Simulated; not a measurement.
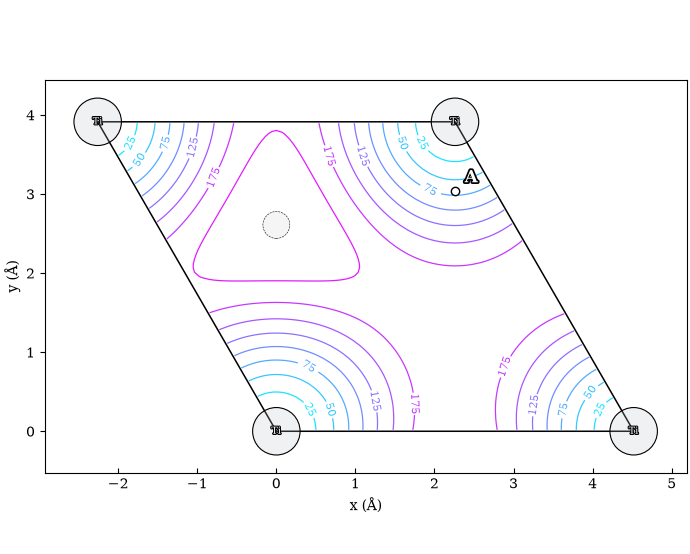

CO on a Ti(111) slab cut from the Im-3m phase, its upper half relaxed before the scan (6 atoms of substrate and one adsorbate in a 1 × 1 cell). 
- CO (O end down) is moved over the surface cell at a fixed height above a rigid substrate; the origin of the map has the adsorbate above Ti6; the height is held at 2.70 Å.
- Places are given modulo a cell vector. The map is drawn in real space over the plane of the surface.
- The grid has 9 × 9 points; 19 points were computed and 62 follow by symmetry.
- All energies are given in meV relative to the lowest grid point.
- With one adsorbate in each 1 × 1 cell, its nearest image is 4.5 Å away, so neighbouring adsorbates interact. At a fixed height the lowest place need not be the adsorption site. The runs have no spin polarisation; a magnetic state may lie lower.
- Theory: DFT PBE+D3(BJ), scalar-relativistic, plane waves, PAW. Settings: cutoff 420 eV, k-mesh 6×6×1, gaussian smearing 0.1 eV, no spin polarisation.

Drawn: contour lines labelled in meV, labelled circles for the atoms of the top layer and small ones for the second layer, the outline of one cell of the plane, the point A. Between grid points the surface is interpolated.

Q: Is A at rest? If not, where is it pushed?

A: A, at (8/9, 7/9) of the cell vectors, is not a stationary point. The computed force is 0.13 eV/Å in the plane, pointing up in the picture (components 0.00 and 0.13 eV/Å).

PAW datasets: the set soft_1.

Timing: the run behind this (8 atoms in its input) took 6.6 min of wall time on one thread of AMD EPYC 9R45 (Zen 5). Command: `dft run input.yaml --threads 1 --pin off --max-ram 3072MiB --backend cpu --events-out ev --progress --plain --runs-dir out`. The host was shared, and the program was a development build.
